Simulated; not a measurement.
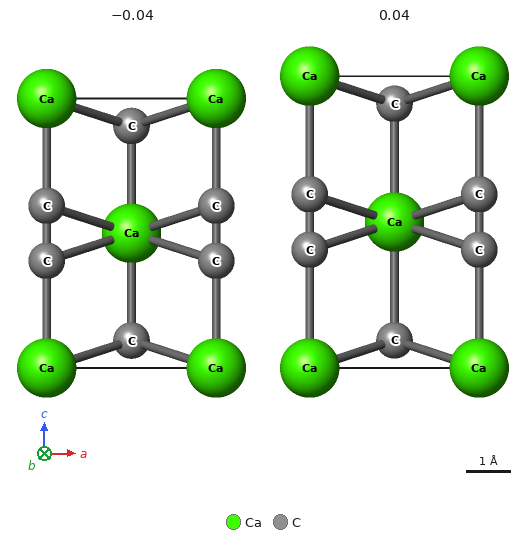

A crystal of CaC2 (set up in I4/mmm), held at several strains, with the atoms relaxed (per unit of the tabulated number the cell is strained by 1.0 along c). The picture shows the first and the last member. A ball-and-stick model of the conventional cell (2 times the calculation's cell), seen along the b axis. Lengths and directions refer to the drawn axes.

Computed with an electronic-structure code: PBEsol, built-in PAW. Settings: plane-wave cutoff 420 eV; k-point mesh 8 × 8 × 8; occupations fermi-dirac; smearing width 0.05 eV; no spin polarisation; atoms relaxed in a fixed cell; force threshold 0.01 eV/Å.

| strain | energy (meV/atom) |
| --- | --- |
| −0.04 | 9.43 |
| −0.02 | ? |
| −0.01 | −1.64 |
| 0 | 0.00 |
| 0.01 | 3.76 |
| 0.02 | 9.34 |
| 0.04 | 24.88 |

Estimate the missing row from the others, and compare with the calculation.

Answer. A parabola through three neighbouring rows (−0.04, −0.01, 0) gives, with Lagrange weights, (0.1667)(9.43) + (1.3333)(−1.64) + (−0.5000)(0.00) = −0.61 meV/atom. The calculation gives −0.89 meV/atom. The estimate is 0.28 meV/atom too high. The lowest tabulated energy lies at −0.01, so the unstrained cell isn't a minimum along this strain at this level. From the first member to the last: C–Ca 2.446 → 2.698 Å, C–C 1.255 → 1.265 Å.

The whole series:

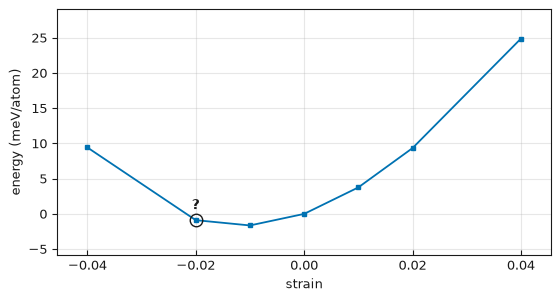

Whether another phase lies lower wasn't checked.

Run times: 7 timed runs behind this (PBEsol relaxation; inputs of 3 atoms) took 4.3 to 5.3 s of wall time each (median 4.4 s), on 2 threads of Arm Neoverse V1. Launch command: `dft run input.yaml --threads 2 --pin off --max-ram 5632MiB --backend cpu --events-out ev --progress --plain --runs-dir out`. The hosts were shared, so the times are rough. The program was a development build.
